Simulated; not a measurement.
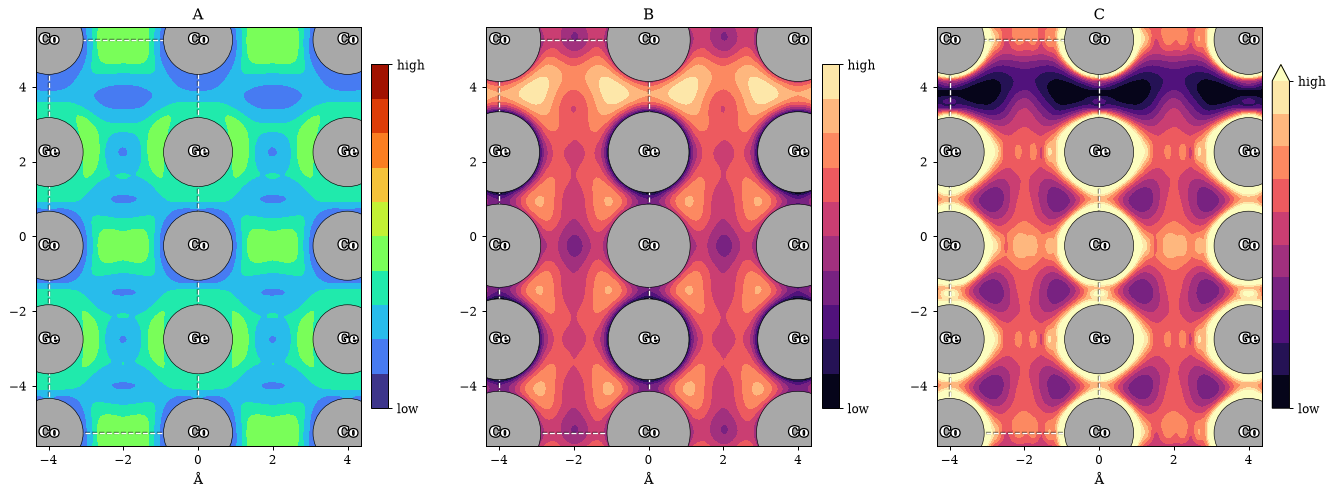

Co2Ge: 3 fields on the (100) plane of the conventional cell, with unlabelled colour scales. Grey discs cover the atomic cores.

Space group P3m1; a cell that goes back to a database of computed crystals (as listed there, or changed since), not necessarily the ambient phase; not relaxed (largest force 0.9 eV/Å); computed pressure about −5 GPa in this cell; computed without spin polarisation.

Computed with an electronic-structure code, DFT PBE, scalar-relativistic, plane waves, PAW.

**Which field does each panel show? The fields are: electron localisation function, electrostatic potential energy of an electron and valence pseudo-density.**

Panel A: electron localisation function. Panel B: electrostatic potential energy of an electron (low next to the atoms, rising into the space between them). Panel C: valence pseudo-density. From the grid: Co–Ge (2.50 Å): the density is about 0.39 e/Å³ at the midpoint, with its minimum of 0.34 e/Å³ about 1.1 Å from Co; the ELF is about 0.35 at the midpoint.

Run time: the PBE single point behind this (12 atoms in its input) took 2.7 min of wall time on 2 threads of Arm Neoverse V1, with a peak memory of 1.3 GiB. The host was shared, so the time is rough. The program was a development build.
